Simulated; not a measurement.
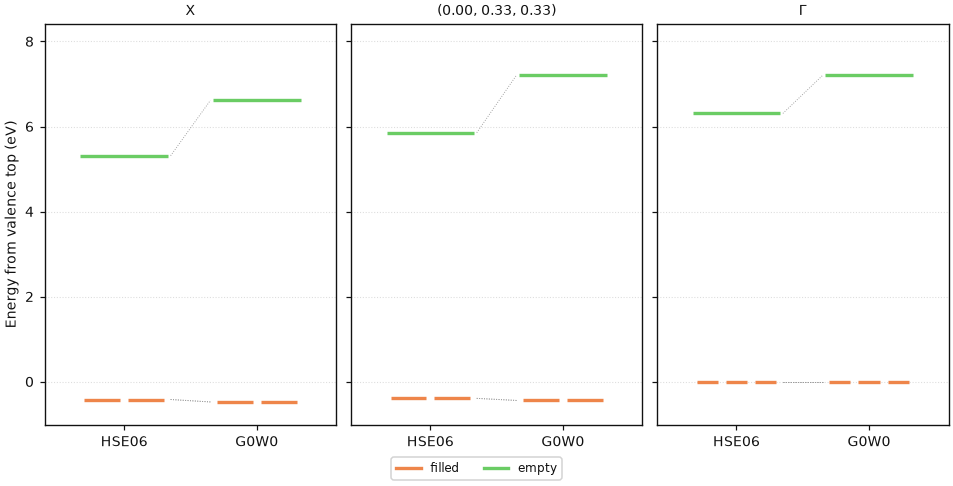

Levels at X, (0.00, 0.33, 0.33) and Γ in HSE06 and in G0W0, each set counted from its own valence top. Degenerate partners of corrected states are drawn at the same energy at named points, and can be missing at the others.

System: rocksalt CaO, space group Fm-3m, 2 atoms in the primitive cell, relaxed with r2SCAN; cubic a = 4.795 Å. Starting point: HSE06, built-in PAW set, no spin polarisation, no spin-orbit coupling, 6×6×6 k mesh, 420 eV cutoff, fixed occupations. Many-body step: G0W0 with empty bands 151, screening cutoff 180 eV and frequency treatment contour deformation.

By how much does the gap open?

Answer. Over the k points that were corrected, the smallest gap goes from 5.31 eV in HSE06 (Γ to X) to 6.61 eV in G0W0 (Γ to X), a change of +1.30 eV (+24 %).

What are the quasiparticle weights at the band edges?

Answer. The quasiparticle weight (renormalisation factor) lies between 0.79 and 0.86 for the top filled and first empty levels.

Is the correction a rigid shift of the empty levels?

Answer. Counted from the valence top, the lowest empty level moves by +1.30 eV at X, +1.36 eV at (0.00, 0.33, 0.33) and +0.89 eV at Γ; over the 10 points that were corrected the shifts run from +0.89 to +1.55 eV: a spread of 0.66 eV on a mean of 1.33 eV, so one scissor shift doesn't describe this level. Only two empty levels a point were corrected, so a higher one could drop under them. At (0.00, 0.17, 0.17) two empty levels change order: the one that is lowest in HSE06 moves by +1.53 eV. The top filled level also moves against the valence top, by −0.09 eV at (0.00, 0.17, −0.33).

```csv
k point,HSE06 direct gap (eV),G0W0 direct gap (eV)
X,5.73,7.09
"(0.00, 0.33, 0.33)",6.25,7.65
Γ,6.31,7.20
```

The PAW data sets were made with another functional. Bands, cutoffs and mesh are finite, so these values aren't at the basis limit.

Time and hardware: the run behind this (2 atoms in its input) needed 84 s of wall time on one NVIDIA H100 GPU, with one thread of AMD EPYC 7R13 (Zen 3). The host was shared with other jobs. The program was a development build.
